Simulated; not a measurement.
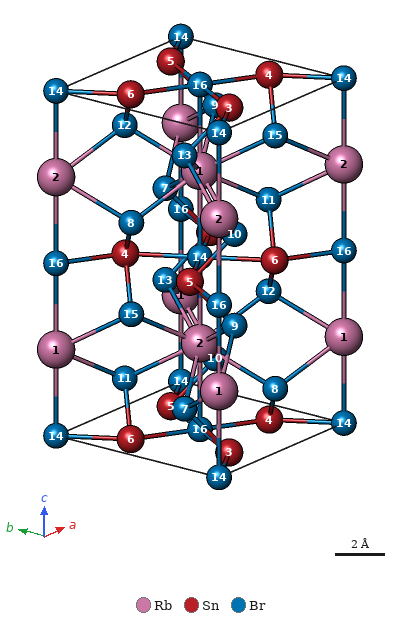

**Figure 1.** The structure as given in the input (ball-and-stick view of the cell 2 times as large as that of the calculation, set on its symmetry axes, seen at an oblique angle; atoms are numbered from 1 in the order of the input).

# Field-gradient calculation, with input and output: RbSn2Br5

RbSn2Br5 (I4/mcm, 16 atoms in the cell), computed with DFT, PBE, plane-wave PAW, default files, scalar-relativistic, no spin polarisation.

The structure derives from a Materials Project entry. Figures and captions count atoms from 1; the log counts them from 0 in places.

**Input file**
```yaml
crystal:
  lattice:
    - [-4.2361934436, 4.2361934436, 7.5478268299]
    - [4.2361934436, -4.2361934436, 7.5478268299]
    - [4.2361934436, 4.2361934436, -7.5478268299]
  atoms:
    - { symbol: Rb, position: [0.25, 0.25, 0.0] }
    - { symbol: Rb, position: [0.75, 0.75, 0.0] }
    - { symbol: Sn, position: [0.18149991, 0.31850009, 0.5] }
    - { symbol: Sn, position: [0.31850009, 0.81850009, 0.13700018] }
    - { symbol: Sn, position: [0.81850009, 0.68149991, 0.5] }
    - { symbol: Sn, position: [0.68149991, 0.18149991, 0.86299982] }
    - { symbol: Br, position: [0.46969437, 0.29587023, 0.5] }
    - { symbol: Br, position: [0.29587023, 0.79587023, 0.82617586] }
    - { symbol: Br, position: [0.53030563, 0.70412977, 0.5] }
    - { symbol: Br, position: [0.79587023, 0.96969437, 0.5] }
    - { symbol: Br, position: [0.96969437, 0.46969437, 0.17382414] }
    - { symbol: Br, position: [0.70412977, 0.20412977, 0.17382414] }
    - { symbol: Br, position: [0.20412977, 0.03030563, 0.5] }
    - { symbol: Br, position: [0.0, 0.0, 0.0] }
    - { symbol: Br, position: [0.03030563, 0.53030563, 0.82617586] }
    - { symbol: Br, position: [0.5, 0.5, 0.0] }
kpoints:
  mp_grid: { grid: [5, 5, 5] }
scf:
  occupations: { method: fermi_dirac, width: 0.02 }
hamiltonian:
  xc: pbe
  pseudopotentials: { kind: paw }
output:
  forces: true
  stress: true
  populations: true
  efg:
    quadrupole_moments_barn: { Rb: 0.1335, Sn: -0.132, Br: 0.2579 }
    contact_densities: true
```

Machine: 1 thread of Arm Neoverse V1, 24 GiB of memory available, shared host.

Launch command:
```bash
dft run input.yaml --threads 1 --pin off --max-ram 2560MiB --backend cpu --events-out ev --progress --plain --runs-dir out
```

**Output**
```
Rb, Sn: output.efg is read without spin–orbit coupling, which moves field gradients at and beside such atoms by some per cent and up to a factor of two; PAW files take it under magnetization.noncollinear and magnetization.spin_orbit
Engine: dft, aarch64-unknown-linux-gnu
Pseudopotentials: kind: paw
Pseudopotential: Rb, paw, valence charge 9, recommended cutoff 420 eV (normal), Rb.paw
Pseudopotential: Sn, paw, valence charge 14, recommended cutoff 420 eV (normal), Sn.paw
Pseudopotential: Br, paw, valence charge 7, recommended cutoff 420 eV (normal), Br.paw
Functional definition: PBE
  parameter kappa = 0.804
  parameter beta = 0.06672455060314922
  exchange = pbe_x(kappa = kappa, mu = beta*pi^2/3)
  correlation = pbe_c(beta = beta)
Crystal: 16 atoms, lattice volume = 541.793 Å³
Basis set: ecut = 420 eV, 10589 PW (Γ), exchange–correlation on 144×144×144 points (8 copies of the dense FFT grid, shifted against one another)
Bands: 88, of which v1, the nominal top of the filled ones, is band 72 counted from 1 (71 counted from 0)
Symmetry: 16 space group operations
Space group: I4/mcm (ITA 140), of the structure as read, at distance tolerance 8.2e-5 Å
k-points: 18 of 125
Non-local potential: Rb, projectors of the file, l = 0: 3, l = 1: 2, l = 2: 2
Non-local potential: Sn, projectors of the file, l = 0: 2, l = 1: 2, l = 2: 2, l = 3: 2
Non-local potential: Br, projectors of the file, l = 0: 2, l = 1: 2, l = 2: 2
PAW form: soft (Blöchl's): semilocal exchange-correlation on the pseudo side does not see the compensation charge
PAW one-centre angular grid: Rb, 110 points (default); XC on 64 Gauss nodes
PAW one-centre angular grid: Sn, 590 points (default); XC on 64 Gauss nodes
PAW one-centre angular grid: Br, 110 points (default); XC on 64 Gauss nodes
Initial density: superposition of atomic densities (neutral atoms: chi_scale 0, normalization atom), corrected by the library's trained network
Initial wavefunctions: pseudopotential atomic-orbital guess
Functional: x = pbe(κ = 0.804, μ = 0.2195149727645171), c = pbe(β = 0.06672455060314922)
SCF iter   1: F=—  HF=-58480.122981 eV  |F-HF|=—  |Δ(HF+E_count)|=         —  Δρ=9.24e-4  dr2=7.03e-3  ethr=1.77e-3  ⟨swp⟩=7.3  Hψ=7007  notcnv=0  defer=56
preconditioner: auto → Resta (q_TF=auto, 2.188 Å⁻¹)  ε∞=3.6  [insulator: Δε(μ)=2.385 eV  Ē_g=9.965 eV  σ=0.020 eV  W_gap=1.00  n_scr=88 (ndim 8)  ℏωp=16.0 eV  f_vac=0.048  D(μ)=0.00/eV (n_scr^D=0)  ε∞_Penn≈3.6]
SCF iter   2: F=—  HF=-58480.126128 eV  |F-HF|=—  |Δ(HF+E_count)|=   3.15e-3  Δρ=4.31e-4  dr2=9.21e-4  ethr=4.88e-6  ⟨swp⟩=3.0  Hψ=3592  notcnv=0  defer=158
SCF iter   3: F=—  HF=-58480.126888 eV  |F-HF|=—  |Δ(HF+E_count)|=   7.60e-4  Δρ=1.88e-4  dr2=1.82e-4  ethr=6.40e-7  ⟨swp⟩=2.1  Hψ=2520  notcnv=0  defer=158
SCF iter   4: F=—  HF=-58480.127107 eV  |F-HF|=—  |Δ(HF+E_count)|=   2.19e-4  Δρ=4.56e-5  dr2=2.03e-5  ethr=1.27e-7  ⟨swp⟩=2.0  Hψ=2003  notcnv=0  defer=158
SCF iter   5: F=—  HF=-58480.126895 eV  |F-HF|=—  |Δ(HF+E_count)|=   2.12e-4  Δρ=1.30e-5  dr2=1.76e-6  ethr=1.41e-8  ⟨swp⟩=2.1  Hψ=2088  notcnv=0  defer=158
SCF iter   6: F=—  HF=-58480.126897 eV  |F-HF|=—  |Δ(HF+E_count)|=   1.53e-6  Δρ=3.78e-6  dr2=1.19e-7  ethr=1.23e-9  ⟨swp⟩=2.0  Hψ=2155  notcnv=0  defer=158
SCF iter   7: F=-58480.126897 eV  HF=-58480.126897 eV  |F-HF|=3.31e-9  |Δ(HF+E_count)|=   9.75e-8  Δρ=1.08e-6  dr2=9.85e-9  ethr=6.94e-11  ⟨swp⟩=15.4  Hψ=8881  notcnv=0
SCF 1 converged in 7 iterations: F = -58480.126897 eV  dr2 = 9.85e-9
  greatest PAW one-centre occupation: 0.992 electrons in one spin orbital (limit 2), on the Sn atom at site 4 (counted from 0), in its partial waves of l = 2
SCF converged after 7 iterations
Free energy (F): -58480.126897 eV
Harris-Foulkes:  -58480.126897 eV  (|F-HF|=3.31e-9)
Internal energy: -58480.126897 eV  (E = F + TS)
E sigma→0 (E₀):  -58480.126897 eV
Fermi energy:    4.538811 eV
--- Per-component energies (eV) ---
  E_band       = -965.651547
  E_kinetic    = 2455.088419
  E_local      = -9129.286192  (includes V_loc(G=0)·N_el)
  E_nonlocal   = 916.863978
  E_hartree    = 4033.742000
  E_xc         = -4438.406392
  E_vxc        = -1693.839848  (∫ρ·V_xc dr)
  E_paw        = -44230.157911  (= ΣΔE_a)
  E_vpaw       = -1581.960744  (= ΣTr[D̂ρ^β])
  E_aug_tail   = -0.000005  (compensation charges beyond the density's cutoff)
  E_ewald      = -8087.970794
  E_smearing   = -0.000000  (= −TS)
  E_closure    = -0.000000  (closes the sum)
  Σ components = -58480.126897   (vs F -58480.126897, Δ=0.00e0)
--- Forces (eV/Å), atoms counted from 1 ---
  atom   1  Rb    -0.00000000    -0.00000000     0.00000000
  atom   2  Rb    -0.00000000     0.00000000     0.00000000
  atom   3  Sn     0.13413377    -0.13413377     0.00000000
  atom   4  Sn     0.13413377     0.13413377     0.00000000
  atom   5  Sn    -0.13413377     0.13413377     0.00000000
  atom   6  Sn    -0.13413377    -0.13413377     0.00000000
  atom   7  Br    -0.08424756     0.08424756     0.07547825
  atom   8  Br    -0.08424756    -0.08424756     0.07547825
  atom   9  Br     0.08424756    -0.08424756    -0.07547825
  atom  10  Br     0.08424756    -0.08424756     0.07547825
  atom  11  Br     0.08424756     0.08424756     0.07547825
  atom  12  Br     0.08424756     0.08424756    -0.07547825
  atom  13  Br    -0.08424756     0.08424756    -0.07547825
  atom  14  Br     0.00000000    -0.00000000     0.00000000
  atom  15  Br    -0.08424756    -0.08424756    -0.07547825
  atom  16  Br     0.00000000     0.00000000     0.00000000
  max |Σ_I F_I| component: 2.78e-17 eV/Å
--- Stress (GPa, compression-positive) ---
        0.806145       0.000000      -0.000000
        0.000000       0.806145       0.000000
        0.000000      -0.000000       0.955963
  P = ⅓ Tr σ = 0.8561 GPa (8.561 kbar)
--- PAW observables at the nuclei: V_zz in 10²¹ V/m², potentials from the cell's mean, atoms counted from 1 ---
  atom   1  Rb V_zz =    +0.351961   η = 0.0000   by run symmetry: allowed   C_q = +1.1361 MHz
            electrostatic potential = -5305.002471 V   contact ρ = 361969.140057 e/Å³
  atom   2  Rb V_zz =    +0.351961   η = 0.0000   by run symmetry: allowed   C_q = +1.1361 MHz
            electrostatic potential = -5305.002471 V   contact ρ = 361969.140057 e/Å³
  atom   3  Sn V_zz =   +14.233286   η = 0.5240   by run symmetry: allowed   C_q = -45.4290 MHz
            electrostatic potential = -8167.011958 V   contact ρ = 1236501.803065 e/Å³
  atom   4  Sn V_zz =   +14.233286   η = 0.5240   by run symmetry: allowed   C_q = -45.4290 MHz
            electrostatic potential = -8167.011958 V   contact ρ = 1236501.803065 e/Å³
  atom   5  Sn V_zz =   +14.233286   η = 0.5240   by run symmetry: allowed   C_q = -45.4290 MHz
            electrostatic potential = -8167.011958 V   contact ρ = 1236501.803065 e/Å³
  atom   6  Sn V_zz =   +14.233286   η = 0.5240   by run symmetry: allowed   C_q = -45.4290 MHz
            electrostatic potential = -8167.011958 V   contact ρ = 1236501.803065 e/Å³
  atom   7  Br V_zz =   +18.950131   η = 0.0666   by run symmetry: allowed   C_q = +118.1729 MHz
            electrostatic potential = -4906.546134 V   contact ρ = 293243.570583 e/Å³
  atom   8  Br V_zz =   +18.950131   η = 0.0666   by run symmetry: allowed   C_q = +118.1729 MHz
            electrostatic potential = -4906.546134 V   contact ρ = 293243.570583 e/Å³
  atom   9  Br V_zz =   +18.950131   η = 0.0666   by run symmetry: allowed   C_q = +118.1729 MHz
            electrostatic potential = -4906.546134 V   contact ρ = 293243.570583 e/Å³
  atom  10  Br V_zz =   +18.950131   η = 0.0666   by run symmetry: allowed   C_q = +118.1729 MHz
            electrostatic potential = -4906.546134 V   contact ρ = 293243.570583 e/Å³
  atom  11  Br V_zz =   +18.950131   η = 0.0666   by run symmetry: allowed   C_q = +118.1729 MHz
            electrostatic potential = -4906.546134 V   contact ρ = 293243.570583 e/Å³
  atom  12  Br V_zz =   +18.950131   η = 0.0666   by run symmetry: allowed   C_q = +118.1729 MHz
            electrostatic potential = -4906.546134 V   contact ρ = 293243.570583 e/Å³
  atom  13  Br V_zz =   +18.950131   η = 0.0666   by run symmetry: allowed   C_q = +118.1729 MHz
            electrostatic potential = -4906.546134 V   contact ρ = 293243.570583 e/Å³
  atom  14  Br V_zz =   -21.698493   η = 0.0000   by run symmetry: allowed   C_q = -135.3117 MHz
            electrostatic potential = -4906.128854 V   contact ρ = 293244.885515 e/Å³
  atom  15  Br V_zz =   +18.950131   η = 0.0666   by run symmetry: allowed   C_q = +118.1729 MHz
            electrostatic potential = -4906.546134 V   contact ρ = 293243.570583 e/Å³
  atom  16  Br V_zz =   -21.698493   η = 0.0000   by run symmetry: allowed   C_q = -135.3117 MHz
            electrostatic potential = -4906.128854 V   contact ρ = 293244.885515 e/Å³
--- Band table (eV; the first three rows and the last of 18) ---
  k-point 0: bands = ["-21.8602", "-21.8597", "-17.2279", "-17.2216", "-17.2216", "-17.2203", "-17.1996", "-17.1986", "-17.1986", "-17.1967", "-17.1872", "-17.1846", "-17.1846", "-17.1796", "-17.1723", "-17.1667", "-17.1667", "-17.1643", "-17.1427", "-17.1395", "-17.1373", "-17.1373", "-10.8003", "-10.5587", "-10.1528", "-10.1419", "-10.1419", "-10.0868", "-10.0827", "-10.0131", "-10.0131", "-9.9753", "-5.9755", "-5.9686", "-5.9686", "-5.9650", "-5.9416", "-5.9416", "-2.7878", "-2.7878", "-2.5226", "-2.3296", "-0.1691", "-0.1691", "0.3687", "0.4643", "0.6471", "0.9315", "1.1280", "1.1280", "1.2113", "1.4102", "1.7876", "1.7876", "1.8240", "1.8240", "2.0637", "2.0637", "2.0719", "2.0775", "2.2528", "2.2855", "2.3248", "2.3248", "2.3476", "2.3658", "2.4259", "2.4259", "2.6312", "2.8292", "3.0628", "3.0628", "5.7170", "6.2534", "6.9513", "7.0012", "7.0696", "7.6274", "7.6274", "7.8371", "7.8371", "7.8705", "8.4801", "8.4801", "8.8836", "10.2096", "10.2619", "10.2619"]
  k-point 1: bands = ["-21.8601", "-21.8598", "-17.2269", "-17.2225", "-17.2219", "-17.2207", "-17.1994", "-17.1986", "-17.1984", "-17.1970", "-17.1867", "-17.1844", "-17.1840", "-17.1803", "-17.1713", "-17.1673", "-17.1667", "-17.1647", "-17.1422", "-17.1401", "-17.1373", "-17.1373", "-10.7628", "-10.6034", "-10.1831", "-10.1704", "-10.0926", "-10.0730", "-10.0701", "-10.0466", "-10.0090", "-9.9570", "-5.9742", "-5.9718", "-5.9661", "-5.9593", "-5.9516", "-5.9396", "-2.8220", "-2.6408", "-2.6356", "-2.3336", "-0.1507", "0.2128", "0.4280", "0.5820", "0.6371", "0.8214", "0.8219", "1.1168", "1.1766", "1.2821", "1.5621", "1.6942", "1.7698", "1.8113", "1.9015", "1.9603", "2.0075", "2.1844", "2.2084", "2.2789", "2.2800", "2.3376", "2.3470", "2.4633", "2.5002", "2.6030", "2.7466", "2.9063", "2.9892", "3.1606", "5.9751", "6.7408", "6.7706", "7.0614", "7.1727", "7.4959", "7.5488", "7.6903", "7.9228", "7.9243", "7.9792", "8.3998", "9.2313", "10.0297", "10.1093", "10.2251"]
  k-point 2: bands = ["-21.8600", "-21.8599", "-17.2249", "-17.2240", "-17.2222", "-17.2218", "-17.1988", "-17.1985", "-17.1981", "-17.1978", "-17.1850", "-17.1842", "-17.1831", "-17.1822", "-17.1691", "-17.1682", "-17.1667", "-17.1661", "-17.1413", "-17.1410", "-17.1373", "-17.1373", "-10.6860", "-10.6612", "-10.2575", "-10.2104", "-10.0840", "-10.0543", "-10.0291", "-10.0273", "-10.0025", "-9.9583", "-5.9807", "-5.9716", "-5.9677", "-5.9626", "-5.9453", "-5.9382", "-2.8718", "-2.8484", "-2.3078", "-2.2400", "-0.1197", "0.0164", "0.5432", "0.5788", "0.6393", "0.7830", "0.8285", "0.9892", "1.0519", "1.4607", "1.4700", "1.5612", "1.7747", "1.8221", "1.8336", "1.9143", "1.9517", "2.0074", "2.0882", "2.0965", "2.3151", "2.4151", "2.4947", "2.5303", "2.5413", "2.6463", "2.9160", "2.9466", "3.1560", "3.2749", "6.0283", "6.1452", "7.0039", "7.2105", "7.3293", "7.5438", "7.6252", "7.7255", "7.7440", "7.8566", "8.1595", "8.3036", "9.5926", "10.0522", "10.0936", "10.4061"]
  k-point 17: bands = ["-21.8601", "-21.8597", "-17.2274", "-17.2223", "-17.2215", "-17.2205", "-17.1995", "-17.1987", "-17.1984", "-17.1968", "-17.1870", "-17.1848", "-17.1839", "-17.1800", "-17.1718", "-17.1672", "-17.1664", "-17.1645", "-17.1424", "-17.1399", "-17.1373", "-17.1373", "-10.7722", "-10.5836", "-10.1925", "-10.1895", "-10.1429", "-10.1272", "-10.0403", "-9.9959", "-9.9623", "-9.9555", "-5.9973", "-5.9644", "-5.9636", "-5.9547", "-5.9477", "-5.9457", "-2.7671", "-2.7448", "-2.5985", "-2.2977", "-0.1157", "-0.0890", "0.5820", "0.6348", "0.6540", "0.8283", "0.9989", "1.0031", "1.1301", "1.1925", "1.5451", "1.6576", "1.6879", "1.8659", "1.8704", "1.9407", "1.9503", "2.0968", "2.2032", "2.2289", "2.2536", "2.3759", "2.3849", "2.5962", "2.6323", "2.6492", "2.7439", "2.9697", "3.2271", "3.2294", "5.9921", "6.2306", "6.6091", "7.0015", "7.1073", "7.5851", "7.6790", "7.8145", "7.8658", "8.0509", "8.0518", "8.1534", "10.0569", "10.1248", "10.1427", "10.2904"]
--- Löwdin populations: 16 sites ---
  site symbol       q [e]
     0     Rb      8.3040
     1     Rb      8.3040
     2     Sn     13.4679
     3     Sn     13.4679
     4     Sn     13.4679
     5     Sn     13.4679
     6     Br      7.3217
     7     Br      7.3217
     8     Br      7.3217
     9     Br      7.3217
    10     Br      7.3217
    11     Br      7.3217
    12     Br      7.3217
    13     Br      7.2550
    14     Br      7.3217
    15     Br      7.2550
  spilling = 0.003032 (of n_electrons = 144.000000)
```

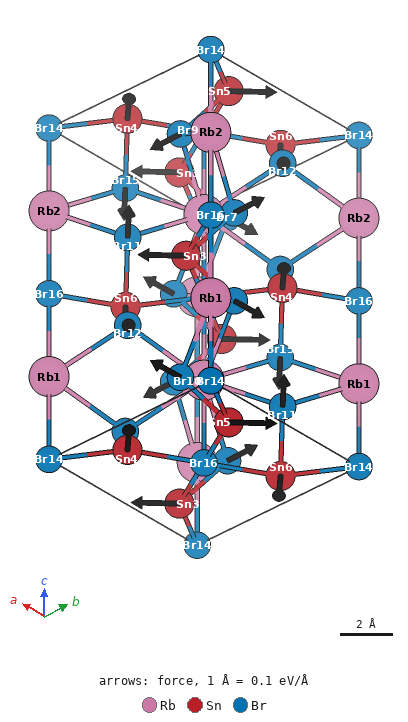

**Figure 2.** Forces on the atoms as black arrows (ball-and-stick view of the cell 2 times as large as that of the calculation, set on its symmetry axes, seen at an oblique angle; atoms are numbered from 1 in the order of the input). The largest act on all 4 Sn atoms (0.19 eV/Å); Br7, Br8, Br9, Br10, Br11, Br12 and 2 more (0.14 eV/Å). The geometry is not a stationary point of this energy.

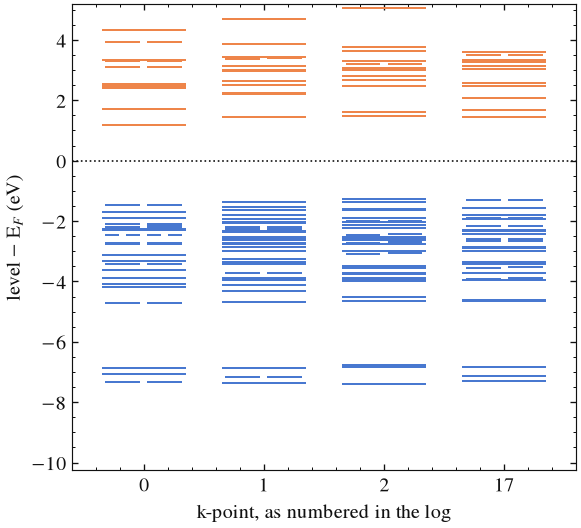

**Figure 3.** Kohn–Sham levels near the Fermi level (dotted) at the few k-points that the log prints; levels within 0.02 eV of each other stand side by side. Among these points the highest filled and lowest empty levels are 2.44 eV apart; the gap on the full mesh, 2.37 eV, has an edge at a point that isn't printed.

**Results in brief**

```tsv
quantity	value
outcome	converged
space group (tolerance 0.01 Å)	I4/mcm (140)
electrons treated	144
free energy	−58480.1269 eV
Fermi energy	4.539 eV
gap on the k-point mesh	2.37 eV
pressure	0.86 GPa
field gradient V_zz (10²¹ V/m²)	Rb 0.35, Rb 0.35, Sn 14.23, Sn 14.23, Sn 14.23, Sn 14.23, Br 18.95, Br 18.95 (the first 8 of 16 sites)
largest force (length of the vector)	0.190 eV/Å
wall time	1.8 min
peak memory	1.2 GiB
```

Warnings of the run: the field gradients leave out spin–orbit coupling.
